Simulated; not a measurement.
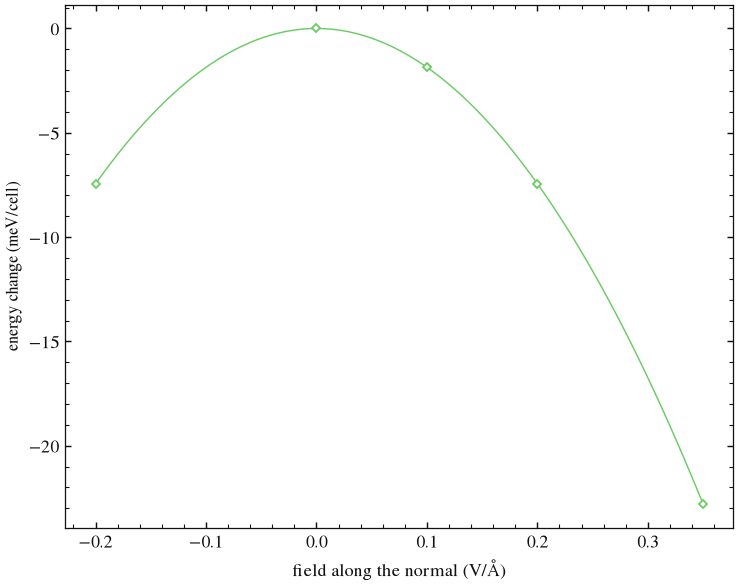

The picture above shows the energy change against field along the normal for SnSe₂ (a slab or sheet, periodic in two directions).

Structure:
```
CELL_PARAMETERS angstrom
3.82468 0.00000 0.00000
-1.91234 3.31227 0.00000
0.00000 0.00000 32.37601
ATOMIC_POSITIONS crystal
Se 0.66667 0.33333 0.45056
Sn 0.00000 0.00000 0.50000
Se 0.33333 0.66667 0.54944
```

Calculation: a free-standing sheet in an external electric field along +c, atoms held, the sheet is isolated along c, plane waves with PAW datasets, Γ-centred k mesh. Level: PBE with D3(BJ), no spin polarisation.

| setting | value |
| --- | --- |
| wave cutoff | 420 eV |
| k mesh | 12×12×1 |
| occupations | Gaussian |
| smearing width | 0.02 eV |
| cell kind | slab |
| boundary | isolated |

**What polarisability and permanent dipole follow from the curve?**

A parabola through the points at small field, E = −pF − αF²/2, gives a polarisability α of 0.37 e·Å²/V per cell and a dipole p of 0.000 e·Å, zero within the fit.

**How does the energy change depend on the field?**

Among the computed points it is highest at 0.00 V/Å and falls on both sides, to −7.44 meV/cell at −0.20 V/Å and −22.79 meV/cell at 0.35 V/Å, as the field polarises the system.

Note: xc potential rough in thin density.

Timing: 4 timed runs behind this (PBE+D3(BJ) single point; inputs of 3 atoms) took 28 to 36 s of wall time each, on 2 threads of Intel Xeon at 2.7 GHz. Launch command: `dft run input.yaml --threads 2 --pin off --max-ram 5120MiB --backend cpu --events-out ev --progress --plain --runs-dir out`. The hosts were shared with other jobs. The program was a development build.
